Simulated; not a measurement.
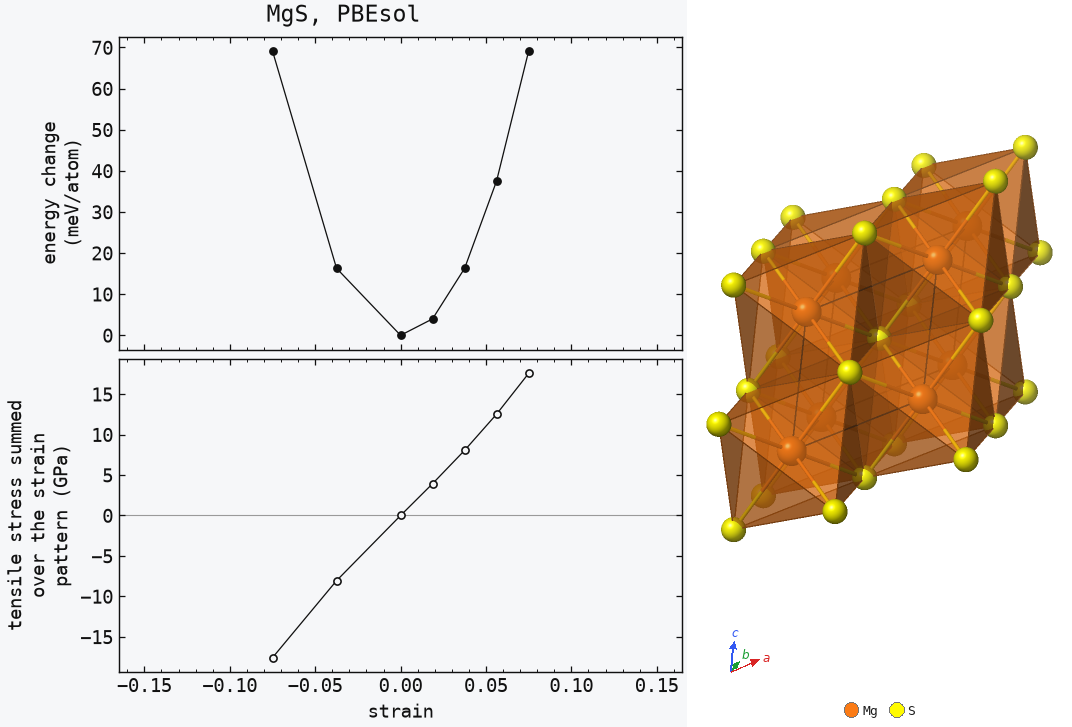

The figure shows the energy change and tensile stress summed over the strain pattern against strain for MgS, space group Fm-3m (No. 225). The cell is drawn beside the plot.

The given structure:
```xyz
2
Lattice="0.0000 2.6016 2.6016 2.6016 0.0000 2.6016 2.6016 2.6016 0.0000" Properties=species:S:1:pos:R:3 pbc="T T T"
Mg    0.0000    0.0000    0.0000
S     2.6016    2.6016    2.6016
```

Computed with an electronic-structure code: homogeneous strain of a crystal along one Voigt pattern with engineering shear, fractional coordinates fixed, by plane-wave density functional theory with PAW datasets, free energies less that of the undisturbed cell; scalar-relativistic. Level: PBEsol, no spin polarisation.

wave cutoff 420 eV; k mesh 8×8×8; occupations Gaussian; smearing width 0.05 eV; k shift (0, 0, 0) (mesh steps); start as given; strain pattern (1, -1, 0, 0, 0, 0) (xx yy zz yz xz xy with engineering shear).

The points at strain −0.1125, −0.0375, 0.075 and 0.15 follow from computed ones by symmetry.

The points at strain −0.1500, −0.1125, 0.0937, 0.1125, 0.1312 and 0.1500 are left out of the plot. What values does the calculation give there?

| strain | energy change (meV/atom) | tensile stress summed over the strain pattern (GPa) |
| --- | --- | --- |
| −0.1500 | 344 | −47.8 |
| −0.1125 | 171 | −30.2 |
| 0.0937 | 113 | 23.4 |
| 0.1125 | 171 | 30.2 |
| 0.1312 | 246 | 38.2 |
| 0.1500 | 344 | 47.8 |

Caveats: reference crystal is not relaxed.

Time and hardware: 9 of the runs behind this (PBEsol single point; inputs of 2 atoms) took 1.6 to 3.5 s of wall time each (median 3.2 s), on one thread of Arm Neoverse N1. Launch command: `dft run input.yaml --threads 1 --pin off --max-ram 2560MiB --backend cpu --events-out ev --progress --plain --runs-dir out`. The hosts were shared, so the times are rough. The program was a development build.
